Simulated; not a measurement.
Ti₂O

```yaml
crystal:
  lattice:
    - [4.36646, 2.50638, -0.03454]
    - [-1.47234, 2.53557, -0.00534]
    - [-0.02356, -0.02356, 4.71300]
  atoms:
    - { symbol: Ti, position: [0.33333, 0.00000, 0.27874] }
    - { symbol: Ti, position: [0.83333, 0.50000, 0.27874] }
    - { symbol: Ti, position: [0.16667, 0.50000, 0.72126] }
    - { symbol: Ti, position: [0.66667, 0.00000, 0.72126] }
    - { symbol: O, position: [0.00000, 0.00000, 0.00000] }
    - { symbol: O, position: [0.50000, 0.50000, 0.00000] }
```

Space group P-1; changed on purpose from its base cell (equal xy, yz and zx shear strains of -1 %, PAW files); not relaxed (largest force 1.3 eV/Å); computed pressure about 5 GPa in this cell; computed without spin polarisation.

Theory: DFT, PBEsol, PAW with the program's default frozen-core files, scalar-relativistic.

What can the converged valence pseudo-density and electron localisation function tell about the bonding?

Answer. Ti–O (2.12 Å): ρ is about 0.46 e/Å³ halfway; the ELF peaks at about 0.80 in the valence shell of O, 0.6 Å from its nucleus, and is about 0.15 at the midpoint: no localised pair shows between them.
Ti–Ti (2.66 Å): the density is about 0.27 e/Å³ at the midpoint; the ELF is about 0.20 at the midpoint; no localised pair shows between them.
The ELF has a maximum of about 0.85 in the space between the atoms, 1.7 Å from four Ti atoms, on no atom or two-centre bond.

Does the calculation give a band gap?

Answer. It has no gap at the Fermi level in this calculation; for some compounds with open d or f shells that is a failure of the functional, or of the magnetic order tried, and not a property.

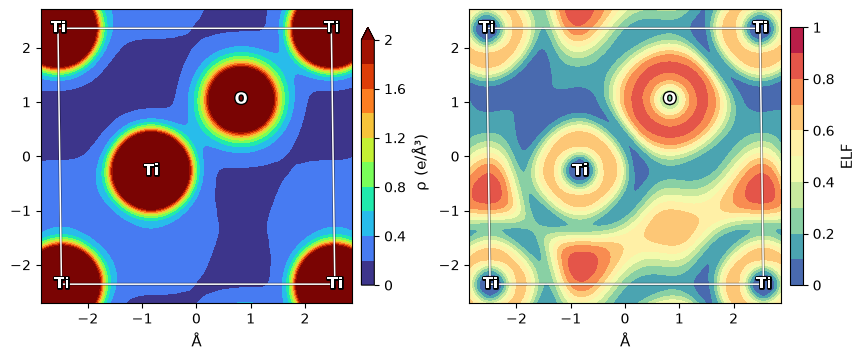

Computed valence pseudo-density and electron localisation function on the (010) plane of the standardised cell, in this order. 

The density is the valence pseudo-density of a PAW calculation; it isn't the true density close to the nuclei.

Timing: a run of the calculation behind this (3 atoms in its input) took 32 s (wall time) on one thread of Arm Neoverse V1, with a peak memory of 0.58 GiB. Command: `dft run input.yaml --threads 1 --pin off --max-ram 4096MiB --backend cpu --events-out ev --progress --plain --runs-dir out`. The host was shared, so the time is rough. The program was a development build.
